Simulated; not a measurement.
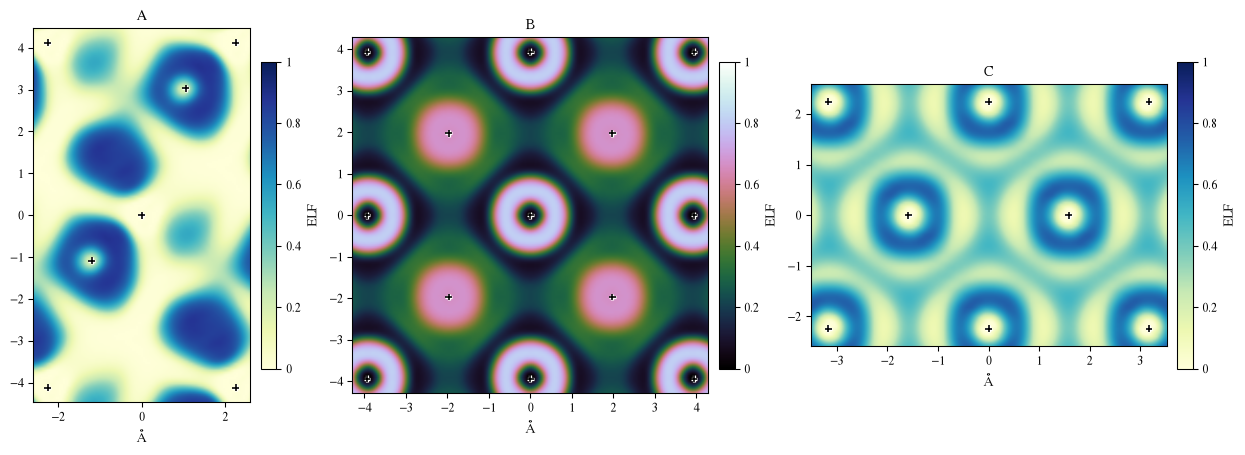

The ELF of 3 systems, each on a plane through atoms (crosses mark nuclei in the plane).

The calculation used DFT r2SCAN, scalar-relativistic, plane waves, PAW.

System 1: BeSO₄, the (101̄) plane of the conventional cell. Space group I-4.

```yaml
crystal:
  lattice:
    - [4.49285, 0.00000, 0.00000]
    - [0.00000, 4.49285, 0.00000]
    - [0.00000, 0.00000, 6.91510]
  atoms:
    - { symbol: Be, position: [0.00000, 0.50000, 0.25000] }
    - { symbol: Be, position: [0.50000, 0.00000, 0.75000] }
    - { symbol: S, position: [0.00000, 0.00000, 0.00000] }
    - { symbol: S, position: [0.50000, 0.50000, 0.50000] }
    - { symbol: O, position: [0.86278, 0.23350, 0.12002] }
    - { symbol: O, position: [0.36278, 0.73350, 0.62002] }
    - { symbol: O, position: [0.23350, 0.13722, 0.87998] }
    - { symbol: O, position: [0.73350, 0.63722, 0.37998] }
    - { symbol: O, position: [0.13722, 0.76650, 0.12002] }
    - { symbol: O, position: [0.63722, 0.26650, 0.62002] }
    - { symbol: O, position: [0.26650, 0.36278, 0.37998] }
    - { symbol: O, position: [0.76650, 0.86278, 0.87998] }
```

System 2: W, the (11̄0) plane of the conventional cell. Space group Im-3m.

System 3: ZrPt₃, the (100) plane of the conventional cell. Space group Pm-3m; changed on purpose from its base cell (volume × 0.94); computed pressure about 17 GPa in this cell.

**Which map belongs to which system?**

Panel A is system 1, BeSO₄: the plane holds Be and O. Be–O (1.62 Å): the ELF peaks at about 0.85 in the valence shell of O, 0.6 Å from its nucleus, and is about 0.85 at the midpoint. Panel B is system 3, ZrPt₃: the plane holds Zr and Pt. Zr–Pt (2.79 Å): the ELF is about 0.25 at the midpoint (no shared electron pair shows on this line). Panel C is system 2, W: the plane holds W. W–W (2.74 Å): the ELF is about 0.40 at the midpoint.

Wall-clock times: r2SCAN single point (4 atoms), 20 s; r2SCAN cell relaxation (2 runs), 20 s to 2.6 min each. They ran on one thread of Arm Neoverse V2. Launch command: `dft run input.yaml --threads 1 --pin off --max-ram 2560MiB --backend cpu --events-out ev --progress --plain --runs-dir out`. This isn't a like-for-like benchmark. The hosts were shared, and the program was a development build.
